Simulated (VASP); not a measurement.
## Energy of Zn along an even scaling of the cell

System: Zn (Fm-3m, 1 atom in the cell).
Method: Kohn-Sham DFT of a periodic cell, PBEsol, VASP PAW PBE potentials, recommended, no spin polarisation (VASP 6.6.1).

The 7 runs differ only in the geometry, by an even scaling of the cell at fixed fractional positions. The structure derives from a Materials Project entry.

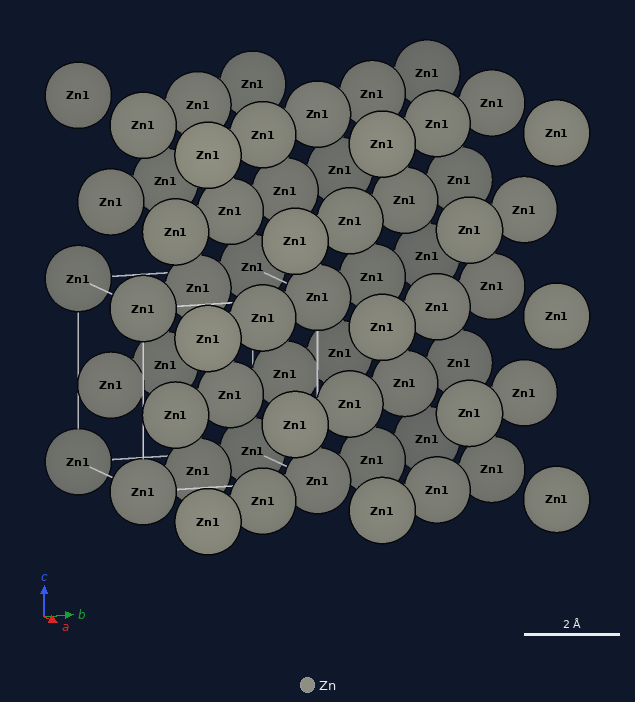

Figure 1. The structure of run 4 (spheres-only view of the cell 4 times as large as that of the calculation, set on its symmetry axes, repeated 2 × 2 × 2, seen slightly off an axis; atoms are numbered from 1 in the order of the input). An atom can appear more than once, as a periodic image.

**INCAR of run 4**
```
PREC = Accurate
ENCUT = 520
EDIFF = 1E-7
ISMEAR = -1
SIGMA = 0.05
LREAL = F
LASPH = T
NELM = 80
ALGO = Normal
ISIF = 2
LWAVE = F
LCHARG = T
GGA = PS
LELF = T
LVHAR = T
NBANDS = 12
```

**KPOINTS of run 4**
```
regular mesh
0
Gamma
  12 12 12
```

**POSCAR of run 4**
```
Zn
1.0
    0.0000000000      1.9647760000      1.9647760000
    1.9647760000      0.0000000000      1.9647760000
    1.9647760000      1.9647760000      0.0000000000
Zn
1
Direct
    0.0000000000      0.0000000000      0.0000000000
```

Command:
```bash
cat potpaw_PBE.64/Zn/POTCAR > POTCAR
mpirun -np 1 vasp_std > vasp.out
```

Lattice vectors (Å) and fractional positions of run 4:
```
   0.000000    1.964776    1.964776
   1.964776    0.000000    1.964776
   1.964776    1.964776    0.000000
Zn  0.000000  0.000000  0.000000
```

Run 2 has the same physical settings and fractional positions; its lattice vectors (Å) are:
```
   0.000000    1.938222    1.938222
   1.938222    0.000000    1.938222
   1.938222    1.938222    0.000000
```

**Results, with one run withheld**

```csv
run,volume per atom (Å³),"free energy per atom, from the lowest run given (meV)",pressure (GPa)
1,14.259,0.00,−0.50
2,14.563,?,?
3,14.866,7.96,−3.59
4,15.169,15.97,−4.86
5,15.473,26.22,−5.97
6,15.776,38.42,−6.92
7,16.080,52.31,−7.75
```

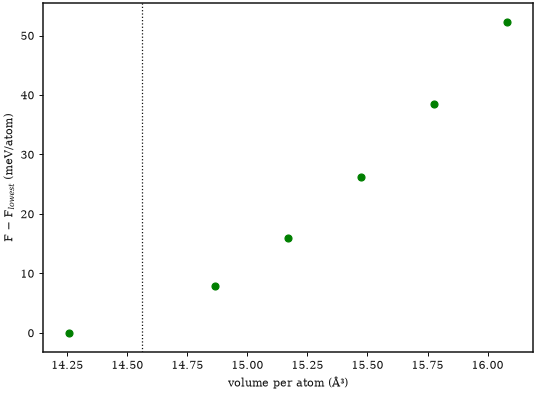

Figure 2. Free energy per atom of the runs given; the dotted line marks run 2.

Estimate the energy of run 2 from the others.

A cubic polynomial in V^(−2/3) (the Birch–Murnaghan form), fitted to the 6 runs given, misses them by at most 0.01 meV per atom. With x = V^(−2/3) − 0.16261 Å⁻², it reads F = 18.505 − 4529.4 x + 2.658e+05 x² + 1.1804e+06 x³ (meV per atom). At run 2 it gives 2.51 meV per atom, and the run itself gives 2.53. The slope of the fit gives a pressure −dF/dV of −2.14 GPa there, and the run prints −2.15 GPa. The fit has no minimum inside this range.

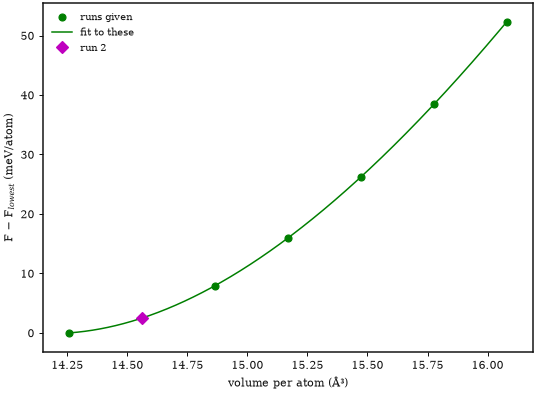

Figure 3. The fit and the withheld run.

**OSZICAR and lines of OUTCAR (run 2)**
```
N       E                     dE             d eps       ncg     rms          rms(c)
DAV:   1     0.408036967206E+02    0.40804E+02   -0.65503E+03  1776   0.161E+03
DAV:   2    -0.577082283491E+00   -0.41381E+02   -0.39104E+02  1776   0.214E+02
DAV:   3    -0.170073928975E+01   -0.11237E+01   -0.11220E+01  1992   0.351E+01
DAV:   4    -0.170305485230E+01   -0.23156E-02   -0.23155E-02  1948   0.152E+00
DAV:   5    -0.170305636579E+01   -0.15135E-05   -0.15138E-05  1976   0.387E-02    0.317E+00
DAV:   6    -0.156145991548E+01    0.14160E+00   -0.79851E-01  2052   0.180E+01    0.232E+00
DAV:   7    -0.155384725859E+01    0.76127E-02   -0.15978E-02  1940   0.252E+00    0.119E+00
DAV:   8    -0.155048129448E+01    0.33660E-02   -0.11263E-03  2320   0.472E-01    0.298E-02
DAV:   9    -0.155046966224E+01    0.11632E-04   -0.12042E-04  2596   0.187E-01    0.265E-02
DAV:  10    -0.155046855766E+01    0.11046E-05   -0.11478E-05  1868   0.593E-02    0.141E-03
DAV:  11    -0.155046847930E+01    0.78359E-07   -0.12361E-07  1464   0.549E-03
   1 F= -.15504685E+01 E0= -.15489868E+01  d E =-.296334E-02
[... from OUTCAR:]
  free energy    TOTEN  =        -1.55046848 eV
  energy without entropy =       -1.54750514  energy(sigma->0) =       -1.54898681
 E-fermi :   3.1488     XC(G=0): -11.9421     alpha+bet : -7.7739
  free  energy   TOTEN  =        -1.5504684793 eV
  energy  without entropy=       -1.5475051392  energy(sigma->0) =       -1.54898681
```

Wall time of the runs: PBEsol equation of state (5 runs), 5.9 to 8.3 s each; PBEsol single point, 8.8 s. They ran on one MPI rank of Intel Xeon 6975P-C (Granite Rapids). The times give a sense of scale, and aren't a controlled comparison. The hosts were shared with other jobs, which can slow a run.
